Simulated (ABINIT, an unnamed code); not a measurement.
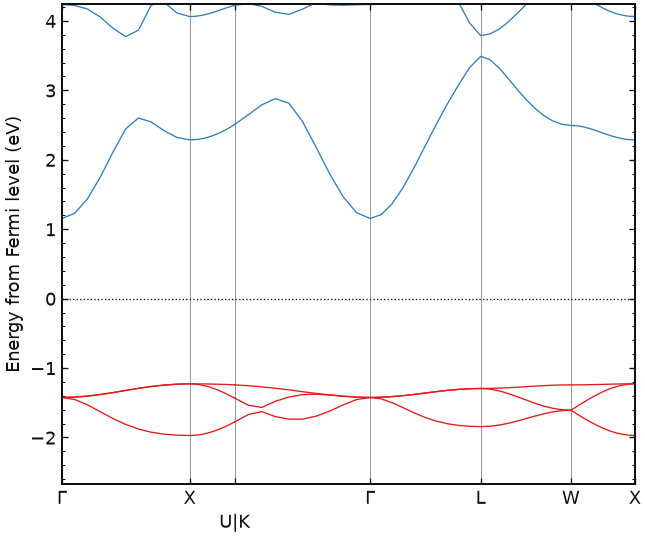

Band structure. Energies are counted from the Fermi level.

**Which system does the plot belong to?**
A. CuO, space group Cccm, 4 atoms in the primitive cell (a = 2.93 Å, b = 2.93 Å, c = 5.16 Å, α = 90.00°, β = 90.00°, γ = 94.49°); PBE+U
B. antifluorite-type K₂S, space group Fm-3m, 3 atoms in the primitive cell, relaxed with r2SCAN (cubic a = 7.406 Å); PBE
C. rocksalt MgS, space group Fm-3m, 2 atoms in the primitive cell (cubic a = 5.203 Å); TB-mBJ

B. A semiconductor. The gap along this path is 2.38 eV and indirect, from the valence-band top at X to the conduction-band bottom at Γ; the smallest direct gap is 2.58 eV, at Γ. At W the top valence band lies only 0.01 eV lower. Two bands meet at the valence-band top at X: it is doubly degenerate (spin aside). The top valence band spans 0.2 eV and the lowest conduction band 2.3 eV; the flat valence band points to heavy, poorly mobile holes. A face-centred cubic lattice: the path Γ–X–U|K–Γ–L–W–X runs through the special points of its Brillouin zone.

Computed with the unnamed code: PBE, unnamed-code PAW set, no spin polarisation, no spin-orbit coupling, 6×6×6 k mesh, 420 eV cutoff, Fermi-Dirac smearing of 0.02 eV.

LDA, GGA and most meta-GGA functionals understate gaps. The cell was built by a generator and needn't be a form met in nature.

Cost (wall time, on Arm Neoverse V1 or Intel Xeon 6975P-C (Granite Rapids), where recorded): PBE band structure in the unnamed code (3 atoms), 1.6 s on 2 threads. Time covers all that its run computed. Some hosts were shared, and the unnamed code was a development build.
